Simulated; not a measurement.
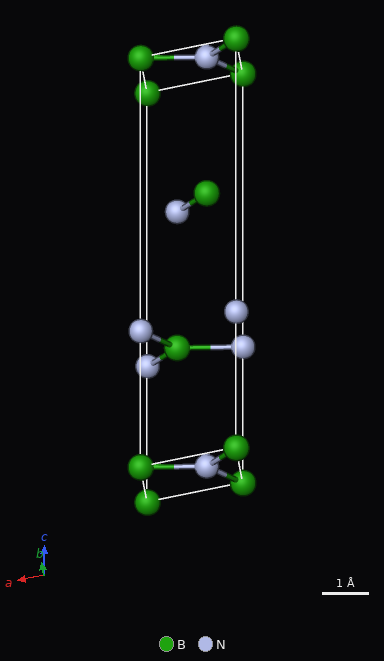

Normal modes of crystalline BN relaxed at 2 GPa, space group R3m (No. 160), at the zone centre. Style: ball-and-stick. Shown: the conventional cell (3 times the calculation's cell), from a free direction. Lengths and directions refer to the drawn axes.

The calculation used DFT PBE+D3(BJ), scalar-relativistic, plane waves, PAW. Set-up: plane-wave cutoff 420 eV; k-point mesh 12 × 12 × 12; occupations fixed; target pressure 2 GPa; no spin polarisation.

Frequencies are those without the non-analytic (LO–TO) term.

Which optical modes does it have, at what frequencies, and is it stable there?

The calculation's cell holds 2 atoms, so there are 3 optical modes, in 2 levels. The optical modes span A₁ + E. No level is unstable.

```tsv
level	symmetry	frequency (cm⁻¹)	activity
1	A₁	736	infrared- and Raman-active
2	E	1366	infrared- and Raman-active
```

The displacement patterns (one member of each degenerate set):

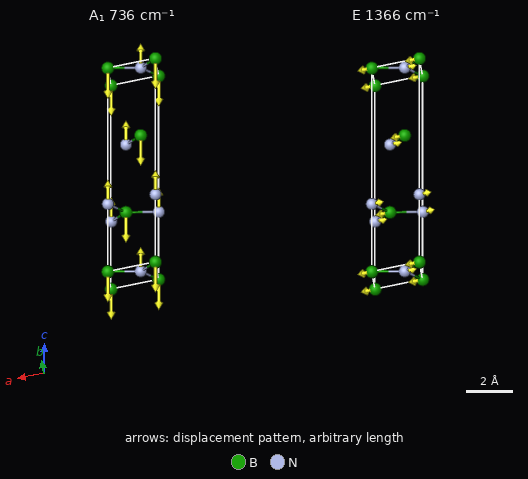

Cost: the PBE+D3(BJ) phonon run behind this took 43 s on one thread of Intel Xeon 6975P-C (Granite Rapids), with a peak memory of 0.7 GiB. The command was `dft run input.yaml --threads 1 --pin off --max-ram 3072MiB --backend cpu --events-out ev --progress --plain --runs-dir out`. The host was shared, so the time is rough. The program was a development build.
